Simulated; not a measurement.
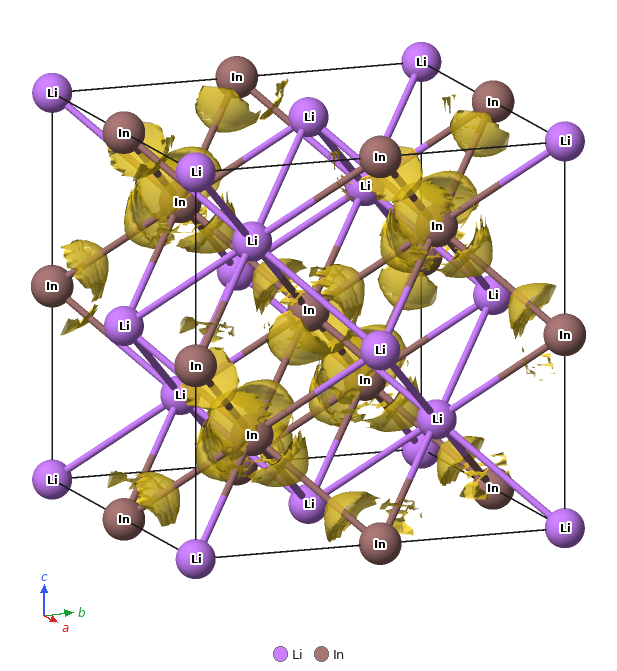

Figure. LiIn. Density of the Kohn–Sham states from −9.4 to −6.2 eV about the Fermi level (the lower third of the occupied valence band), scaled to one electron a cell: yellow surface at 0.03 1/Å³, in the conventional cell seen slightly off an axis.

Space group Fd-3m.

All numbers below come from DFT PBE, scalar-relativistic, plane waves, PAW.

In a PAW calculation such maps are meaningful between the atoms, not at the nuclei.

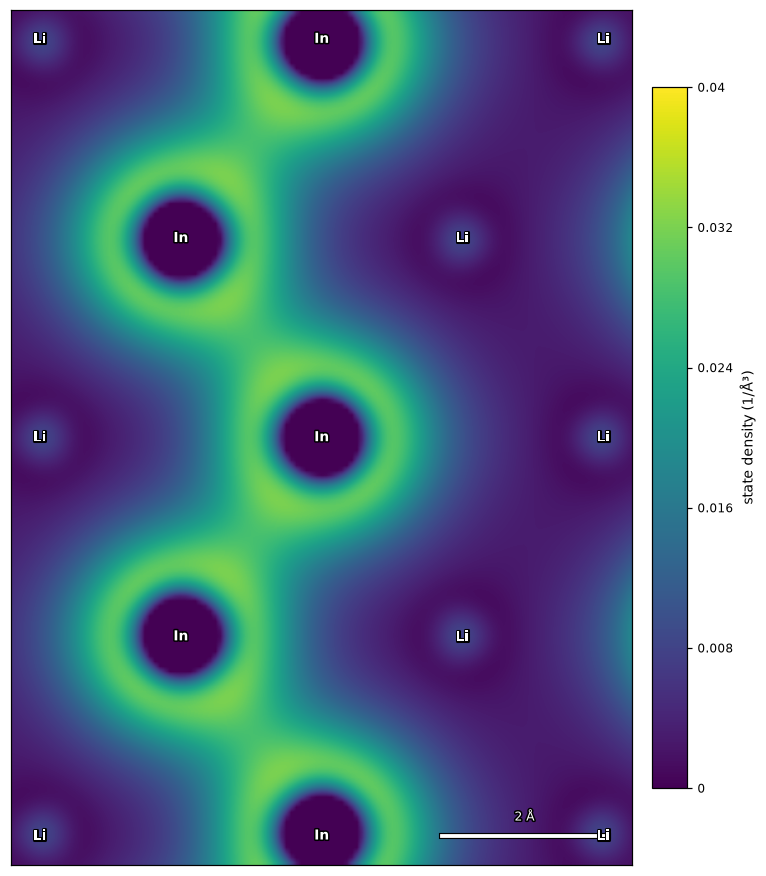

The same field as a map on the (110) plane of the conventional cell.

> Describe these states.

Löwdin projections on the PAW files' atomic orbitals give In 5s (55 %), In 5p (25 %) and Li 2s (15 %). At the bottom of an sp band the diffuse p orbitals of such a set take a share of s-like charge between the atoms, so the p share there is overstated. In space (atomic cells sized by Bader volumes) the density divides as In over 95 % and Li little. It nearly vanishes midway along the shortest Li–Li contact.

Run time: 12 s on 1 thread of Arm Neoverse N1, on a shared host, peak memory 0.39 GiB.
